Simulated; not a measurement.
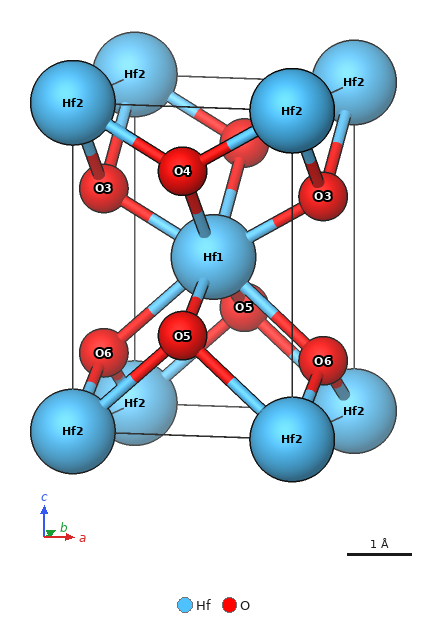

Figure 1. The structure (ball-and-stick view of the cell of the calculation, seen slightly off an axis; atoms are numbered from 1 in the order of the input). An atom can appear more than once, as a periodic image.

**Band-structure calculation, with input and output: HfO$_{2}$ (part 1 of 2)**

- system: HfO$_{2}$ (P4₂/nmc, 6 atoms in the cell)
- method: DFT, HSE06, plane waves, PAW, no spin polarisation (unnamed code)

The structure derives from a Materials Project entry. The geometry comes from this level: r2SCAN. Figures and captions count atoms from 1; the log counts them from 0 in places.

### What the program printed
```
Warning: output.stress: scf.convergence.dr2_threshold = 1e-7 eV (the SCF's general default) is looser than the 6e-10 eV advised for a printed stress (1e-10 eV for each atom of the cell: 6). What an SCF threshold leaves in a stress goes as its square root, and in the free energy as the threshold itself, and one threshold admits the most on a small cell: of the crystals measured, under no hybrid functional and no lock of the moments, on runs that ended without the residual-converged pass, on stresses that held no estimate of that error, the worst erred by over 100 MPa in a component at 1e-7 eV an atom and by under 5 at 1e-10. Set scf.convergence.dr2_threshold to 6e-10 eV or tighter. The threshold is an SCF's pass mark: one that does not reach it within its budget of iterations ends unconverged, or closes short of it on a stop that the run arms, and scf.convergence.dr2_threshold's page says what that costs each kind of run
Warning: output.stress: scf.exx.energy_threshold = 1e-6 eV is looser than the 6e-8 eV advised for a stress under a hybrid functional (1e-8 eV for each atom of the cell: 6). Every SCF of the exchange loop can meet its threshold on dr2 while the loop round them stops early: no threshold on dr2 bounds what that leaves in the stress. Set scf.exx.energy_threshold to 6e-8 eV or tighter. The threshold is the loop's pass mark: a loop that does not reach it within its budget of cycles ends unconverged, and scf.exx.energy_threshold's page has the law
scf.n_extra_bands = 5 over 38 filled bands (N_el = 76.0): the run solves 43 bands
Engine: dft, aarch64-unknown-linux-gnu
Pseudopotentials: kind: paw
Pseudopotential: Hf, paw, valence charge 26, recommended cutoff 420 eV (normal), Hf.paw
Pseudopotential: O, paw, valence charge 6, recommended cutoff 420 eV (normal), O.paw
Functional definition: HSE06
  parameter a = 0.25
  parameter omega = 0.11/bohr
  exchange = pbe_x - a*pbe_x_sr(omega) + a*exact_x_sr(omega)
  correlation = pbe_c
davidson cushion auto → on  (no smearing: the cushion is to keep the highest requested band from converging to the state above it; pin scf.eigensolver.cushion to override)
Crystal: 6 atoms, lattice volume = 66.551 Å³
Basis set: ecut = 420 eV, 1277 PW (Γ), exchange–correlation on 48×48×72 points (8 copies of the dense FFT grid, shifted against one another)
Bands: 43, of which v1, the nominal top of the filled ones, is band 38 counted from 1 (37 counted from 0)
Symmetry: 16 space group operations
Space group: P42/nmc (ITA 137), of the structure as read, at distance tolerance 4.1e-5 Å
k-points: 18 of 64
Non-local potential: Hf, projectors of the file, l = 0: 3, l = 1: 2, l = 2: 2, l = 3: 3
Non-local potential: O, projectors of the file, l = 0: 2, l = 1: 2, l = 2: 1
PAW form: soft (Blöchl's): semilocal exchange-correlation on the pseudo side does not see the compensation charge
PAW frozen core: Hf, regenerated for the run's functional, and the local potential with it (the file was generated under x = pbe(κ = 0.804, μ = 0.2195149727645171), c = pbe(β = 0.06672455060314922))
PAW frozen core: O, regenerated for the run's functional, and the local potential with it (the file was generated under x = pbe(κ = 0.804, μ = 0.2195149727645171), c = pbe(β = 0.06672455060314922))
PAW one-centre angular grid: Hf, 590 points (default); XC on 64 Gauss nodes
PAW one-centre angular grid: O, 110 points (default); XC on 96 Gauss nodes
Initial density: superposition of atomic densities (neutral atoms: chi_scale 0, normalization atom), corrected by the library's trained network
Initial wavefunctions: pseudopotential atomic-orbital guess
Functional: x = pbe(κ = 0.804, μ = 0.2195149727645171), c = pbe(β = 0.06672455060314922), warm-up for x = pbe(κ = 0.804, μ = 0.2195149727645171) + 0.25 (exact − pbe) at short range (hse, ω = 0.20786987370883472 Å⁻¹), c = pbe(β = 0.06672455060314922); HSE06 as pw.x's `hse` composes it (authors' and Libxc's form: `xc: wpbeh`)
SCF iter   1: F=—  HF=-33723.016968 eV  |F-HF|=—  |Δ(HF+E_count)|=         —  Δρ=3.29e-3  dr2=2.00e-3  ethr=1.77e-3  ⟨swp⟩=2.0  Hψ=4854  notcnv=0
preconditioner: auto → none  [insulator: Δε(μ)=4.706 eV  Ē_g=17.430 eV  n_scr=28 (ndim 8)  ℏωp=38.6 eV  f_vac=0.057]
SCF iter   2: F=-33723.017862 eV  HF=-33723.017724 eV  |F-HF|=1.38e-4  |Δ(HF+E_count)|=   7.57e-4  Δρ=1.58e-3  dr2=5.10e-4  ethr=2.63e-6  ⟨swp⟩=4.0  Hψ=2543  notcnv=0
SCF 1 stopped early in 2 iterations: F = -33723.017862 eV  dr2 = 5.10e-4
  greatest PAW one-centre occupation: 0.999 electrons in one spin orbital (limit 2), on the Hf atom at site 1 (counted from 0), in its partial waves of l = 0
Initial density: handed on by an earlier stage of this run
Initial wavefunctions: those handed on with the density
Functional: x = pbe(κ = 0.804, μ = 0.2195149727645171) + 0.25 (exact − pbe) at short range (hse, ω = 0.20786987370883472 Å⁻¹), c = pbe(β = 0.06672455060314922); HSE06 as pw.x's `hse` composes it (authors' and Libxc's form: `xc: wpbeh`)
Exchange kernel: α = 0.2500, screened, ω = 0.2079 Å⁻¹, Wigner–Seitz truncation, v(0) = 1029.0288 eV·Å³, q-mesh 4×4×4, nearest image of the exchange supercell L = 14.31 Å, pair-density grid 20×20×30, without the augmentation charges, whose exchange is taken in its separable form by FFT convolution over the k-point mesh (sized by the pseudopotential files, 24×24×36 at the most), smooth part of the exact exchange by density-matrix convolution
Frozen-core exchange: fock
SCF iter   1: F=—  HF=-33723.482258 eV  |F-HF|=—  |Δ(HF+E_count)|=         —  Δρ=1.08e-2  dr2=8.49e-2  ethr=6.71e-6  ⟨swp⟩=6.1  Hψ=3749  notcnv=0
preconditioner: auto → none  [insulator: Δε(μ)=6.502 eV  Ē_g=20.873 eV  n_scr=28 (ndim 8)  ℏωp=38.6 eV  f_vac=0.058]
SCF iter   2: F=—  HF=-33723.380429 eV  |F-HF|=—  |Δ(HF+E_count)|=   1.02e-1  Δρ=7.42e-3  dr2=2.27e-2  ethr=6.71e-6  ⟨swp⟩=4.0  Hψ=3028  notcnv=0
SCF iter   3: F=—  HF=-33723.374372 eV  |F-HF|=—  |Δ(HF+E_count)|=   6.06e-3  Δρ=2.09e-3  dr2=5.20e-3  ethr=6.71e-6  ⟨swp⟩=3.0  Hψ=2484  notcnv=0
SCF iter   4: F=—  HF=-33723.413118 eV  |F-HF|=—  |Δ(HF+E_count)|=   3.87e-2  Δρ=1.78e-3  dr2=2.51e-3  ethr=2.01e-6  ⟨swp⟩=4.0  Hψ=2872  notcnv=0
SCF iter   5: F=—  HF=-33723.411839 eV  |F-HF|=—  |Δ(HF+E_count)|=   1.28e-3  Δρ=7.55e-4  dr2=3.02e-4  ethr=2.01e-6  ⟨swp⟩=3.0  Hψ=2330  notcnv=0
iter 6 solved again at ethr=1.07e-8 eV; its pass at ethr=3.04e-7 eV (dr2=8.16e-6 eV) is discarded
SCF iter   6: F=—  HF=-33723.411761 eV  |F-HF|=—  |Δ(HF+E_count)|=   7.83e-5  Δρ=1.59e-4  dr2=7.26e-5  ethr=1.07e-8  ⟨swp⟩=3.0  Hψ=4008  notcnv=0
SCF iter   7: F=—  HF=-33723.412409 eV  |F-HF|=—  |Δ(HF+E_count)|=   6.49e-4  Δρ=2.77e-4  dr2=6.14e-5  ethr=9.88e-9  ⟨swp⟩=4.3  Hψ=3073  notcnv=0
SCF iter   8: F=-33723.412386 eV  HF=-33723.412387 eV  |F-HF|=1.19e-6  |Δ(HF+E_count)|=   2.25e-5  Δρ=1.69e-5  dr2=1.25e-6  ethr=9.88e-9  ⟨swp⟩=4.0  Hψ=2598  notcnv=0
SCF 2 stopped early in 8 iterations: F = -33723.412386 eV  dr2 = 1.25e-6
  Residual-converged pass: ⟨swp⟩=3.0  Hψ=1910  notcnv=0  max |occ|·‖R‖ = 6.6e-6 eV (tolerance 6.7e-6 eV)  dr2=1.24e-6  dr2_onsite=2.24e-8  max |Δocc| = 0.0e0
  greatest PAW one-centre occupation: 1.002 electrons in one spin orbital (limit 2), on the Hf atom at site 1 (counted from 0), in its partial waves of l = 0
hybrid outer 1: dexx = +4.327e-2 eV, tail = 2.05e-3 eV
Exchange kernel: α = 0.2500, screened, ω = 0.2079 Å⁻¹, Wigner–Seitz truncation, v(0) = 1029.0288 eV·Å³, q-mesh 4×4×4, nearest image of the exchange supercell L = 14.31 Å, pair-density grid 20×20×30, without the augmentation charges, whose exchange is taken in its separable form by FFT convolution over the k-point mesh (sized by the pseudopotential files, 24×24×36 at the most), smooth part of the exact exchange by density-matrix convolution
Frozen-core exchange: fock
SCF iter   1: F=—  HF=-33723.411275 eV  |F-HF|=—  |Δ(HF+E_count)|=         —  Δρ=1.38e-4  dr2=6.04e-6  ethr=1.35e-5  ⟨swp⟩=2.1  Hψ=1711  notcnv=0
preconditioner: auto → none  [insulator: Δε(μ)=6.369 eV  Ē_g=20.630 eV  n_scr=28 (ndim 8)  ℏωp=38.6 eV  f_vac=0.069]
SCF iter   2: F=—  HF=-33723.411284 eV  |F-HF|=—  |Δ(HF+E_count)|=   9.42e-6  Δρ=5.38e-5  dr2=1.02e-6  ethr=7.00e-9  ⟨swp⟩=4.4  Hψ=2810  notcnv=0
SCF iter   3: F=—  HF=-33723.411284 eV  |F-HF|=—  |Δ(HF+E_count)|=   9.64e-8  Δρ=2.33e-5  dr2=9.61e-8  ethr=1.08e-9  ⟨swp⟩=3.0  Hψ=1950  notcnv=0
SCF iter   4: F=—  HF=-33723.411284 eV  |F-HF|=—  |Δ(HF+E_count)|=   4.70e-7  Δρ=1.13e-5  dr2=5.88e-8  ethr=7.82e-11  ⟨swp⟩=4.7  Hψ=2655  notcnv=0  defer=2
SCF iter   5: F=-33723.411284 eV  HF=-33723.411284 eV  |F-HF|=1.46e-11  |Δ(HF+E_count)|=   1.84e-8  Δρ=3.62e-7  dr2=4.51e-10  ethr=7.61e-11  ⟨swp⟩=3.0  Hψ=1990  notcnv=0
SCF 3 converged in 5 iterations: F = -33723.411284 eV  dr2 = 4.51e-10
  Residual-converged pass: ⟨swp⟩=3.8  Hψ=2219  notcnv=0  max |occ|·‖R‖ = 7.6e-7 eV (tolerance 7.7e-7 eV)  dr2=4.49e-10  dr2_onsite=2.16e-11  max |Δocc| = 0.0e0
  greatest PAW one-centre occupation: 1.003 electrons in one spin orbital (limit 2), on the Hf atom at site 1 (counted from 0), in its partial waves of l = 0
hybrid outer 2: dexx = +4.597e-6 eV, tail = 2.88e-7 eV, Δε = 9.18e-3 eV (about 3.45e-4 eV left of the loop's levels), ΔF = 5.05e-3 eV/Å (tail 1.80e-3)
Exchange kernel: α = 0.2500, screened, ω = 0.2079 Å⁻¹, Wigner–Seitz truncation, v(0) = 1029.0288 eV·Å³, q-mesh 4×4×4, nearest image of the exchange supercell L = 14.31 Å, pair-density grid 20×20×30, without the augmentation charges, whose exchange is taken in its separable form by FFT convolution over the k-point mesh (sized by the pseudopotential files, 24×24×36 at the most), smooth part of the exact exchange by density-matrix convolution
Frozen-core exchange: fock
SCF iter   1: F=—  HF=-33723.411284 eV  |F-HF|=—  |Δ(HF+E_count)|=         —  Δρ=6.80e-6  dr2=2.23e-8  ethr=1.90e-9  ⟨swp⟩=3.7  Hψ=1811  notcnv=0
preconditioner: auto → none  [insulator: Δε(μ)=6.369 eV  Ē_g=20.631 eV  n_scr=28 (ndim 8)  ℏωp=38.6 eV  f_vac=0.069]
SCF iter   2: F=-33723.411284 eV  HF=-33723.411284 eV  |F-HF|=2.47e-10  |Δ(HF+E_count)|=   5.25e-9  Δρ=1.69e-6  dr2=1.16e-9  ethr=2.77e-11  ⟨swp⟩=3.9  Hψ=2349  notcnv=0
SCF 4 converged in 2 iterations: F = -33723.411284 eV  dr2 = 1.16e-9
  Residual-converged pass: ⟨swp⟩=2.9  Hψ=1793  notcnv=0  max |occ|·‖R‖ = 1.9e-6 eV (tolerance 1.9e-6 eV)  dr2=1.18e-9  dr2_onsite=2.45e-10  max |Δocc| = 0.0e0
```

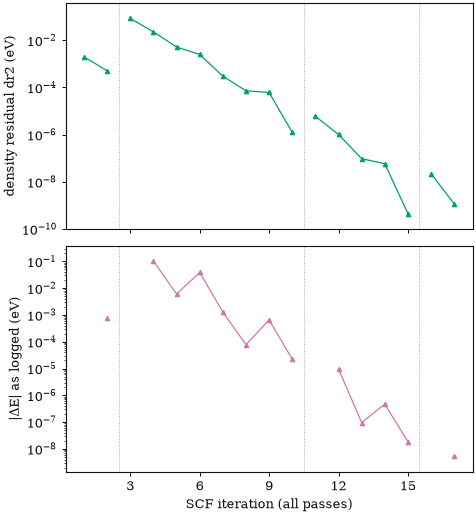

Figure 2. Convergence of the self-consistent field: density residual dr2 and size of the energy change against the SCF iteration. The run starts with a semilocal functional; after that each stretch between dotted lines is one SCF of the hybrid functional between two exact rebuilds of the exchange operator by the outer loop. Early passes are stopped at a loose threshold. The passes take 2, 8, 5 and 2 iterations.

```
hybrid outer 3: dexx = +6.055e-9 eV, tail = 3.45e-9 eV, Δε = 1.39e-4 eV (about 2.39e-5 eV left of the loop's levels), ΔF = 4.15e-5 eV/Å (tail 9.94e-5)
NSCF: frozen V_eff on 6 k-points
hybrid SCF converged: 3 outer / 15 inner (+2 warm-up), last move |dexx| = 6.06e-9 eV, tail = 3.45e-9 eV
Stability not checked: this state was not tested for a lower state beside it, because the functional holds exact exchange (a hybrid, or Hartree-Fock), whose exchange loop this test does not read (fock_operator; see scf.lower_state_search)
Free energy (F): -33723.411284 eV
Frozen-core exchange: fock
Harris-Foulkes:  -33723.411284 eV  (|F-HF|=2.47e-10)
Internal energy: -33723.411284 eV  (E = F + TS)
E sigma→0 (E₀):  -33723.411284 eV
Fermi energy:    13.817746 eV
--- Per-component energies (eV) ---
  E_band       = -125.354409
  E_kinetic    = 1541.653762
  E_local      = -11657.166111  (includes V_loc(G=0)·N_el)
  E_nonlocal   = -2328.644373
  E_hartree    = 5338.177319
  E_xc         = -709.629989
  E_vxc        = -719.051019  (∫ρ·V_xc dr)
  E_exx        = -309.258714  (= α·E_x^exact, valence–valence)
  E_paw        = -14335.972592  (= ΣΔE_a)
  E_vpaw       = 2980.006465  (= ΣTr[D̂ρ^β])
  E_aug_tail   = 0.010004  (compensation charges beyond the density's cutoff)
  E_ewald      = -11264.777996
  E_core_change = 2.197404  (= ΣΔE_core)
  E_smearing   = -0.000000  (= −TS)
  E_closure    = 0.000002  (closes the sum)
  Σ components = -33723.411284   (vs F -33723.411284, Δ=0.00e0)
--- Forces (eV/Å), atoms counted from 1 ---
  atom   1  Hf     0.00000000     0.00000000     0.00000000
  atom   2  Hf     0.00000000     0.00000000     0.00000000
  atom   3  O      0.00000000     0.00000000     0.04290167
  atom   4  O      0.00000000     0.00000000    -0.04290167
  atom   5  O      0.00000000     0.00000000    -0.04290167
  atom   6  O      0.00000000     0.00000000     0.04290167
  max |Σ_I F_I| component: 0.00e0 eV/Å
--- Stress (GPa, compression-positive) ---
        0.012443       0.000000       0.000000
        0.000000       0.012443       0.000000
        0.000000       0.000000      -0.365610
  P = ⅓ Tr σ = -0.1136 GPa (-1.136 kbar)
--- Band table (eV; the first three rows and the last of 18) ---
  k-point 0: bands = ["-49.0592", "-49.0404", "-16.7901", "-16.3700", "-16.3700", "-16.2791", "-16.2396", "-16.2396", "-5.8639", "-4.2007", "-3.8016", "-3.4006", "1.0675", "1.0675", "1.0759", "1.0779", "1.0779", "1.0897", "1.0955", "1.1050", "1.1050", "1.1161", "1.1181", "1.1181", "1.1378", "1.3147", "8.1687", "8.7361", "8.9706", "8.9706", "10.9693", "10.9693", "12.3944", "12.3944", "13.1018", "13.6445", "13.7423", "13.7423", "20.1870", "20.2417", "21.4590", "21.8121", "21.9424"]
  k-point 1: bands = ["-49.0564", "-49.0431", "-16.7216", "-16.3610", "-16.3512", "-16.3512", "-16.2589", "-16.2589", "-5.5952", "-4.1653", "-4.0835", "-3.4981", "1.0693", "1.0693", "1.0752", "1.0790", "1.0790", "1.0985", "1.1039", "1.1039", "1.1131", "1.1159", "1.1159", "1.1173", "1.1194", "1.2697", "8.7583", "9.1395", "9.1395", "9.3549", "10.4568", "10.4568", "12.1483", "12.7326", "12.7832", "12.7832", "13.7797", "13.7797", "20.4353", "20.5310", "21.5151", "21.5354", "22.6256"]
  k-point 2: bands = ["-49.0498", "-49.0498", "-16.5479", "-16.5479", "-16.3075", "-16.3075", "-16.3031", "-16.3031", "-4.9173", "-4.9173", "-3.7907", "-3.7907", "1.0715", "1.0715", "1.0797", "1.0797", "1.0901", "1.0901", "1.1034", "1.1034", "1.1057", "1.1057", "1.1132", "1.1132", "1.1835", "1.1835", "9.4962", "9.4962", "9.8637", "9.8637", "10.2957", "10.2957", "10.9204", "10.9204", "13.0666", "13.0666", "13.8177", "13.8177", "20.9453", "20.9453", "21.2394", "21.2394", "24.0992"]
  k-point 17: bands = ["-49.0373", "-49.0373", "-16.6509", "-16.6509", "-16.6509", "-16.6509", "-16.4031", "-16.4031", "-3.7796", "-3.7796", "-3.7796", "-3.7796", "1.0514", "1.0514", "1.0700", "1.0700", "1.0812", "1.0812", "1.0812", "1.0812", "1.0876", "1.0876", "1.1348", "1.1348", "1.1348", "1.1348", "9.0585", "9.0585", "9.0654", "9.0654", "11.7703", "11.7703", "11.7703", "11.7703", "12.2869", "12.2869", "13.7808", "13.7808", "21.5559", "21.5559", "21.8674", "21.8674", "22.9106"]
```

Cost: the HSE06 single point behind this (6 atoms in its input) took 42 s of wall time on 4 threads of Arm Neoverse V2, with a peak memory of 1.3 GiB. Launch command: `dft run input.yaml --threads 4 --pin off --max-ram 5529MiB --backend cpu --events-out ev --progress --plain --runs-dir out`. The host was shared, and the unnamed code was a development build.
